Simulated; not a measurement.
# Calculations on AlCo

### Relaxation

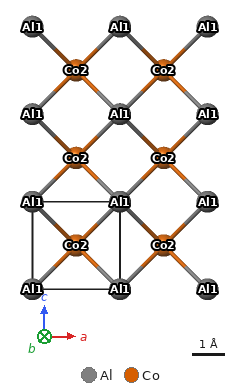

Starting structure of crystalline AlCo (set up in Pm-3m). The picture is a ball-and-stick view of the cell of the calculation, repeated 2 × 1 × 3 with one cell outlined, seen along the b axis.

Theory: DFT LDA, scalar-relativistic, plane waves, PAW.

Input file:
```yaml
crystal:
  lattice:
    - [2.81940321, 0.0, 0.0]
    - [0.0, 2.81940321, 0.0]
    - [0.0, 0.0, 2.81940321]
  atoms:
    - { symbol: Al, position: [0.0, 0.0, 0.0] }
    - { symbol: Co, position: [0.5, 0.5, 0.5] }
basis:
  ecutwfc: 420
kpoints:
  mp_grid: { grid: [14, 14, 14] }
hamiltonian:
  xc: lda
scf:
  occupations: { method: gaussian, width: 0.1 }
output:
  forces: true
  stress: true
  eigenvalues: true
relax:
  adjacent_minimum: "off"
  f_tol: 0.005
  max_steps: 80
  cell: { stress_tol: 0.05 }
```

Launched with:
```bash
dft run input.yaml --threads 4 --pin off --max-ram 8192MiB --backend cpu --events-out ev --progress --plain --runs-dir out
```

**Where does the relaxation end?**

No atom moves by more than 0.005 Å relative to the cell. The volume changes by −2.7 %, with a = b = c 2.819 → 2.794 Å (−0.9 %). Some distances before and after: Al1–Co2 2.442 → 2.419 Å. The space group stays Pm-3m (No. 221). Over 4 accepted moves (6 points after the start) the energy falls by 10.4 meV per cell of the calculation. All forces vanish by symmetry, so only the cell relaxes. The pressure goes from −5.38 to 0.00 GPa. The SCF was repeated twice at an unchanged geometry on a basis and grid sized afresh for the cell, which shifted the energy by 0.5 meV per cell of the calculation at most. Cost: 14 s on 4 threads of Intel(R) Xeon(R) Processor @ 2.50GHz (Skylake/Cascade Lake), with other jobs on the host, peak memory 0.38 GiB.

Step by step:

```csv
step,"E − E(0), meV/atom","pressure, GPa","volume, Å³/atom",note
0,0.00,-5.38,11.206,
1,-4.35,-2.42,11.035,
2,-5.48,0.11,10.900,
3,-5.48,0.00,10.905,
4,-5.21,-0.06,10.905,"same geometry, new basis"
5,-5.22,0.00,10.902,
6,-5.22,0.00,10.902,"same geometry, new basis"
```

After the run, drawn alike:

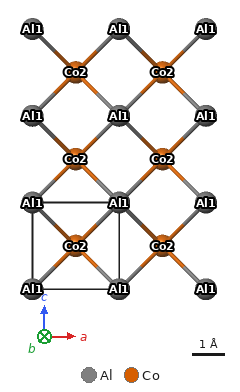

### Relaxation

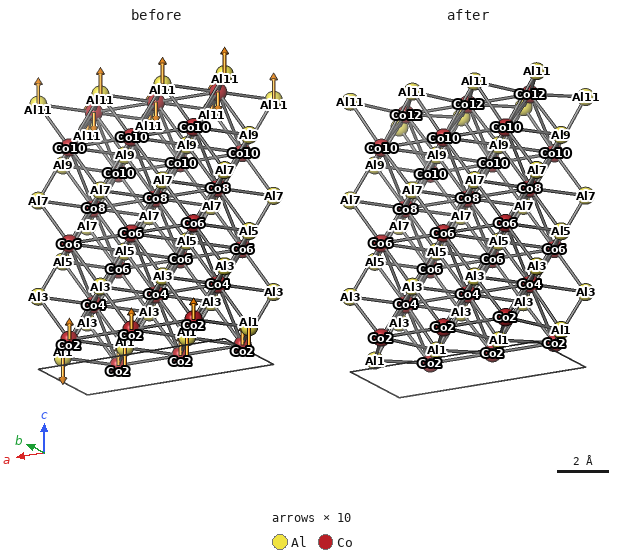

The structure of a slab of composition AlCo (cut from the Pm-3m phase) before (left) and after (right) a relaxation, at one scale. The orange arrows give the displacements, magnified 10 times.

Style: ball-and-stick. Shown: the 3 × 1 repeat of the cell, outlined in the plane, without the vacuum, from a free direction.

Case: (1 1 0) slab, atoms relaxed. The slab is the (1 1 0) face of AlCo.

The calculation used an electronic-structure code, DFT LDA, scalar-relativistic, plane waves, PAW.

Input
```yaml
crystal:
  lattice:
    - [2.7937192601, 0.0, 0.0]
    - [0.0, 3.9509156671, 0.0]
    - [0.0, 0.0, 24.8772891678]
  atoms:
    - { symbol: Al, position: [0.0, 0.5, 0.3014797935] }
    - { symbol: Co, position: [0.5, 0.0, 0.3014797935] }
    - { symbol: Al, position: [0.0, 0.0, 0.3808878761] }
    - { symbol: Co, position: [0.5, 0.5, 0.3808878761] }
    - { symbol: Al, position: [0.0, 0.5, 0.4602959587] }
    - { symbol: Co, position: [0.5, 0.0, 0.4602959587] }
    - { symbol: Al, position: [0.0, 0.0, 0.5397040413] }
    - { symbol: Co, position: [0.5, 0.5, 0.5397040413] }
    - { symbol: Al, position: [0.0, 0.5, 0.6191121239] }
    - { symbol: Co, position: [0.5, 0.0, 0.6191121239] }
    - { symbol: Al, position: [0.0, 0.0, 0.6985202065] }
    - { symbol: Co, position: [0.5, 0.5, 0.6985202065] }
basis:
  ecutwfc: 420
kpoints:
  mp_grid: { grid: [12, 9, 1] }
hamiltonian:
  xc: lda
scf:
  occupations: { method: gaussian, width: 0.1 }
output:
  forces: true
  eigenvalues: true
  write_density: true
  write_potential: true
  elf: true
  volumetric_format: npy
relax:
  adjacent_minimum: "off"
  f_tol: 0.02
  max_steps: 60
efield:
  axis: 3
  dipole_correction: true
  ramp_width: 0.04
```

Command:
```bash
dft run input.yaml --threads 4 --pin off --max-ram 8192MiB --backend cpu --events-out ev --progress --plain --runs-dir out
```

> What changed between the two?

After 4 geometry steps the energy has fallen by 0.171 eV per cell of the calculation. The largest force component goes from 0.84 to 0.0013 eV/Å. The largest moves relative to the layer's centre, 0.11 Å, are those of Al1 and Al11. Al1 goes along the normal (−c). Largest moves by element: Al 0.11 Å, Co 0.09 Å. The cell stays as it was. Near-neighbour distances that change, for instance: Al1–Co4 2.419 → 2.524 Å, Al9–Co12 2.419 → 2.343 Å, Co10–Co12 2.794 → 2.739 Å, Al7–Co10 2.419 → 2.401 Å. Bond angles that change, for instance: Co2–Al1–Co2 180.0° → 170.3°, Co2–Al1–Co4 109.5° → 104.4°, Co2–Al1–Co4 70.5° → 67.1°. The run took 3.7 min on 4 threads of Intel(R) Xeon(R) Processor @ 2.50GHz (Skylake/Cascade Lake), on a shared host, peak memory 1 GiB.

### A change

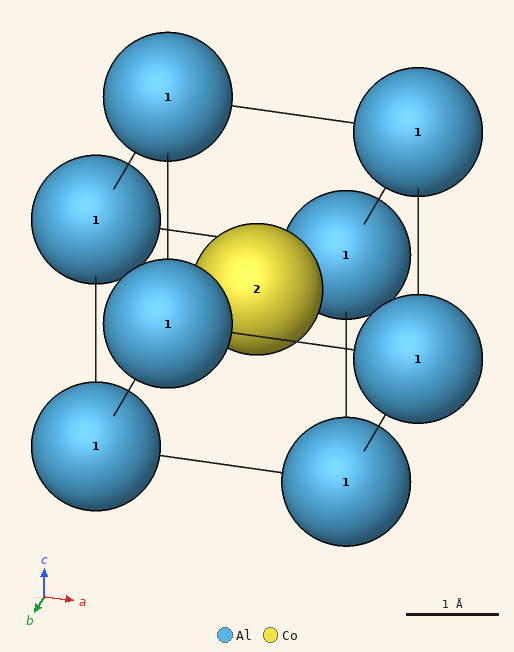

Reference structure: crystalline AlCo (set up in Pm-3m). A spheres-only model of the cell of the calculation, seen from a free direction.

All numbers below come from DFT PBE, scalar-relativistic, plane waves, PAW. (plane-wave cutoff 420 eV; k-point mesh 14 × 14 × 14; occupations gaussian; smearing width 0.1 eV) Spin polarisation is switched on in some of the runs only.

The variant: The crystal is put under a hydrostatic pressure of 10 GPa. Cell and atoms are relaxed at that pressure.

### What is the effect?

Energy change: +17.1 meV per atom. The pressure goes from 0.0 to 10.1 GPa. The volume changes by −4.9 %, with a = b = c 2.852 → 2.804 Å (−1.7 %). No atom moves by more than 0.005 Å relative to the cell. Near-neighbour distances before and after: Al–Co 2.470 → 2.429 Å. The space group stays Pm-3m (No. 221).

Drawn alike, the variant:

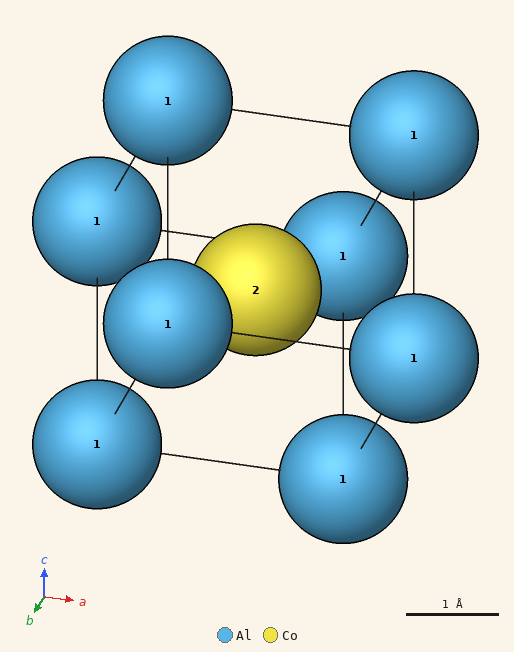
